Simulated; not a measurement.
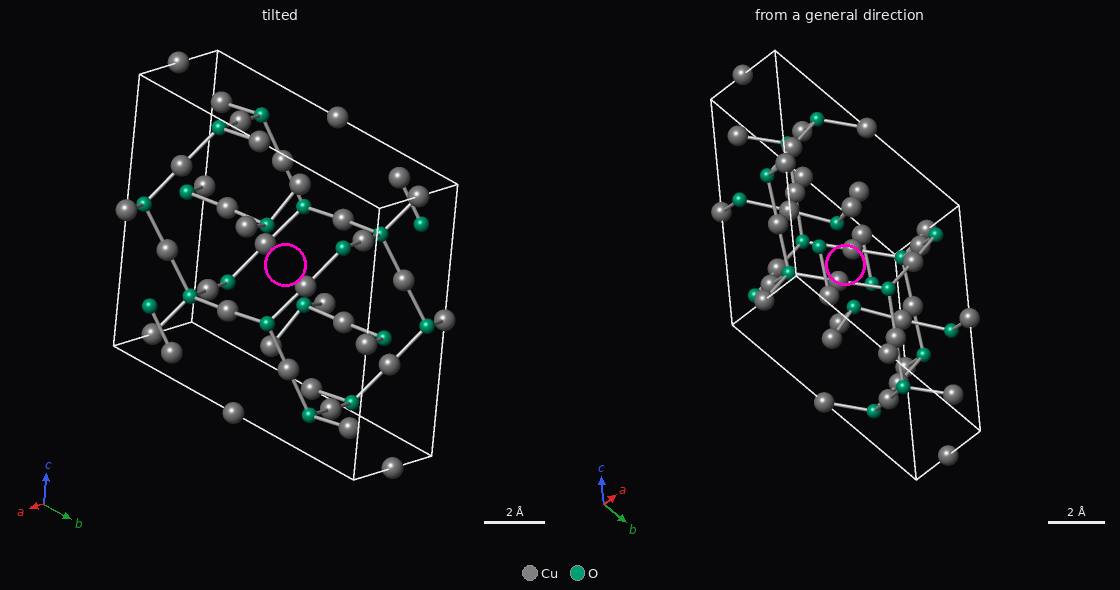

We look at a ball-and-stick model of the crystal slightly off an axis and from a general direction. Lines trace the edges of the supercell. The host is Cu₂O, in a cell of 42 sites, and the cell carries a charge of -1. A ring marks the defect's site.

Where does the cell differ from the host, and how?

A copper vacancy. Around the empty site lie two O at about 1.6 Å.

Calculation details: DFT LDA, scalar-relativistic, plane waves, PAW; a basis cut at 420 eV, k-points on a 2×2×2 grid, Gaussian smearing of 0.01 eV, collinear spins.

Is the defect magnetic?

No net moment.

The atoms were relaxed in the host's cell with DFT LDA, scalar-relativistic, plane waves, PAW.

Run time: the LDA relaxation behind this (41 atoms in its input) took 5.1 min of wall time on 4 threads of Intel Xeon at 2.7 GHz, with a peak memory of 3.8 GiB. The machine was shared, and the program was a development build.
